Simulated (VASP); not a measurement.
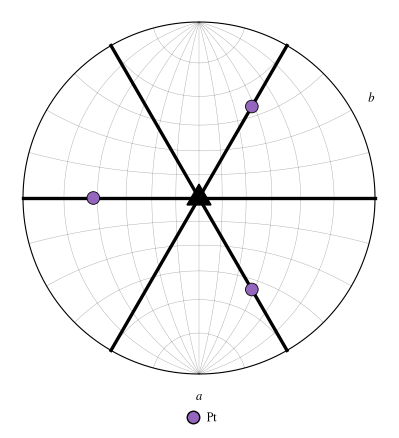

For TePt, an entry of the Crystallography Open Database, as set up for an electronic-structure calculation: directions from one tellurium atom at (2/3, 1/3, 0.735) to its bonded neighbours, in stereographic projection down c (filled: above the plane of the page or in it, open: below). Geometry calculated from the standardised cell; symmetry tolerance 0.002 Å.

Neighbours are counted up to 3.32 Å for Pt. The symmetry elements of the site are drawn in: heavy lines are mirror planes (a heavy rim: a mirror in the plane of the page); lens, triangle, square and hexagon are 2-, 3-, 4- and 6-fold axes, a lens in an open square is −4, a triangle in an open hexagon −6; thin dashed diameters join the ends of axes that lie in the page; a small open circle marks inversion.

```
Pt Te
1.0
     3.96313    0.00000    0.00000
    -1.98157    3.43217    0.00000
     0.00000    0.00000   19.98310
Pt Te
6 6
Direct
  0.33333 0.66667 0.79633
  0.00000 0.00000 0.87033
  0.00000 0.00000 0.12967
  0.66667 0.33333 0.20367
  0.66667 0.33333 0.46300
  0.33333 0.66667 0.53700
  0.66667 0.33333 0.73533
  0.66667 0.33333 0.93133
  0.33333 0.66667 0.06867
  0.33333 0.66667 0.26467
  0.00000 0.00000 0.40200
  0.00000 0.00000 0.59800
```

How many neighbours are there, and at what angles?

Answer. 3: 3 Pt at 2.59 Å. Angles between bonds: 100° (3×).

What is the site's symmetry in the crystal?

Answer. Point group 3m (C3v), order 6: one threefold axis, three mirror planes. In No. 166, R-3m, hexagonal axes this is Wyckoff position 6c.

The PBE single point behind this (4 atoms in its input) took 4.8 min of wall time on one MPI rank of Intel Xeon 6975P-C (Granite Rapids). Launch command: `mpirun -np 1 vasp_std > vasp.out`. The host was shared with other jobs, which can slow a run.
